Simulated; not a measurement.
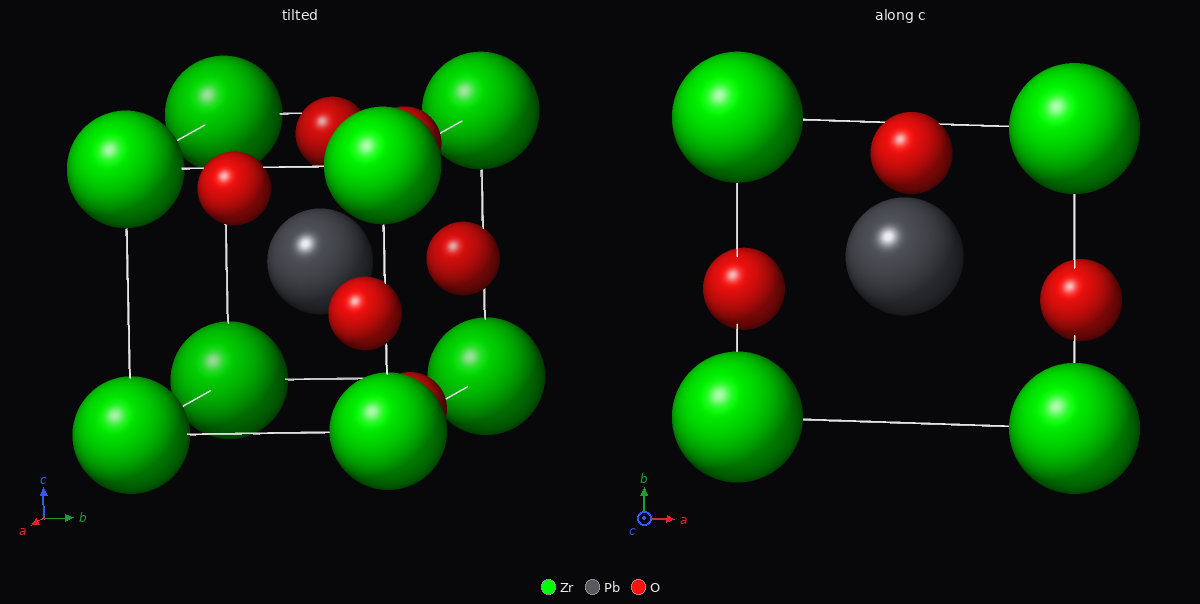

The structure above is drawn in spheres-only style and viewed slightly off an axis and along the c axis. Atoms at the boundary of the unit cell (the box) are drawn once for each face, edge or corner they touch.

ZrPbO3, a = 4.51 Å, b = 4.01 Å, c = 4.08 Å, α = 85.97°, β = 86.39°, γ = 91.67°.

The calculation used an electronic-structure code, DFT PBEsol, scalar-relativistic, plane waves, PAW, with E_cut = 420 eV, 6×6×6 k-mesh, Gaussian smearing of 0.05 eV, no spin polarisation.

> How large a gap does the method give, if there is one?

A semiconductor at this level, with a gap of 1.99 eV on the k-mesh (the true edges may lie between mesh points, so the gap can be somewhat smaller).

> State the hydrostatic pressure.

The computed pressure is 11.0 GPa (compressed: it would expand). The stress isn't hydrostatic: its largest component is 28.1 GPa in size.

The starting point was a structure as deposited in the Crystallography Open Database. The cell was then strained or its atoms displaced on purpose. It was the input of a calculation with the program.

At this level of theory the run's own cell isn't at rest (compressed, at 11 GPa and forces up to 7.4 eV/Å), so its distances can differ from those at equilibrium, the more so the softer the solid.

The PBEsol single point behind this (5 atoms in its input) took 25 s of wall time on one thread of Arm Neoverse V2, with a peak memory of 0.43 GiB. Command: `dft run input.yaml --threads 1 --pin off --max-ram 2560MiB --backend cpu --events-out ev --progress --plain --runs-dir out`. The host was shared with other jobs. The program was a development build.
